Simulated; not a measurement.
```cif
data_structure
_symmetry_space_group_name_H-M 'P 1'
_symmetry_Int_Tables_number 1
_cell_length_a 14.7461
_cell_length_b 3.6626
_cell_length_c 6.3437
_cell_angle_alpha 90.000
_cell_angle_beta 98.245
_cell_angle_gamma 90.000
_cell_volume 339.07
loop_
_atom_site_label
_atom_site_type_symbol
_atom_site_fract_x
_atom_site_fract_y
_atom_site_fract_z
_atom_site_occupancy
K1 K 0.25000 0.50000 0.25000 1
K2 K 0.75000 0.00000 0.25000 1
Ti1 Ti 0.00000 0.00000 0.00000 1
Ti2 Ti 0.50000 0.50000 0.00000 1
S1 S 0.09421 0.00000 0.36474 1
S2 S 0.59421 0.50000 0.36474 1
S3 S 0.40579 0.00000 0.13526 1
S4 S 0.90579 0.50000 0.13526 1
K3 K 0.25000 0.00000 0.75000 1
K4 K 0.75000 0.50000 0.75000 1
Ti3 Ti 0.00000 0.50000 0.50000 1
Ti4 Ti 0.50000 0.00000 0.50000 1
S5 S 0.09421 0.50000 0.86474 1
S6 S 0.59421 0.00000 0.86474 1
S7 S 0.40579 0.50000 0.63526 1
S8 S 0.90579 0.00000 0.63526 1
```

Space group R-3m; a structure from a database of computed crystals, not necessarily the ambient phase; spin-polarised.

Level of theory: DFT PBE, scalar-relativistic, plane waves, PAW.

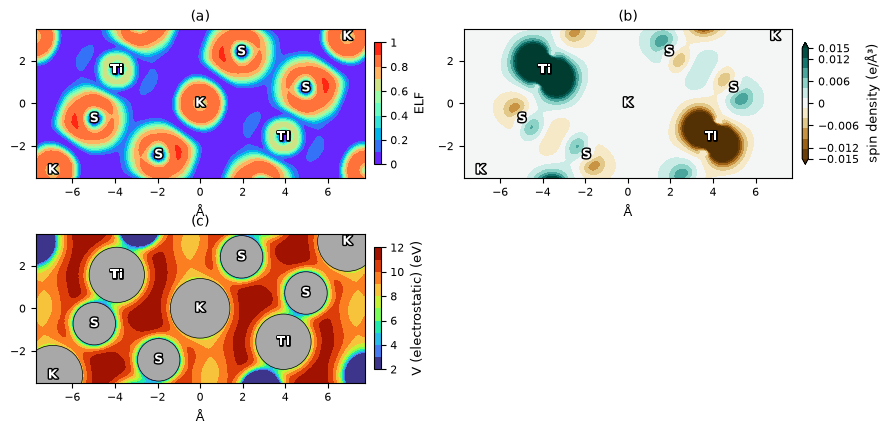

KTiS2. (a) ELF; (b) spin density (up minus down); (c) electrostatic potential energy of an electron on the (010) plane of the cell of the magnetic structure. Grey discs cover the atomic cores in the potential map.

In a PAW calculation such maps are meaningful between the atoms, not at the nuclei.

### Describe what can be read from this map.

Atoms in the plane: K, Ti and S. Ti–S (2.52 Å): the ELF peaks at about 0.90 in the valence shell of S, 0.8 Å from its nucleus, and is about 0.50 at the midpoint. K–S (3.10 Å): the ELF peaks at about 0.85 in the valence shell of S, 0.9 Å from its nucleus, and drops to about 0.05 between the two atoms; no shared electron pair shows on this line. The features right at K and Ti lie inside the PAW spheres, where the map follows smoothed inner orbitals and isn't to be read closely. The spin density sits on Ti: +0.3 μB (×2) and −0.3 μB (×2) in one cell of 16 atoms: antiferromagnetic in this solution, which needn't be the ground state, with some nearest magnetic neighbours parallel and some opposed. The cell of the calculation (8 atoms) carries 0.0 μB of net spin moment. Outside the cores the potential energy rises away from the atoms and is highest about 2.1 Å from the nearest atoms; its zero is arbitrary.

### Metal or insulator at this level of theory?

It has no gap at the Fermi level in this calculation; for some compounds with open d or f shells that is a failure of the functional, or of the magnetic order tried, and not a property.

Timing: the PBE single point behind this (8 atoms in its input) took 4.3 min (wall time) on one thread of Arm Neoverse V2, with a peak memory of 1.9 GiB. Launch command: `dft run input.yaml --threads 1 --pin off --max-ram 2560MiB --backend cpu --events-out ev --progress --plain --runs-dir out`. The host was shared, and the program was a development build.
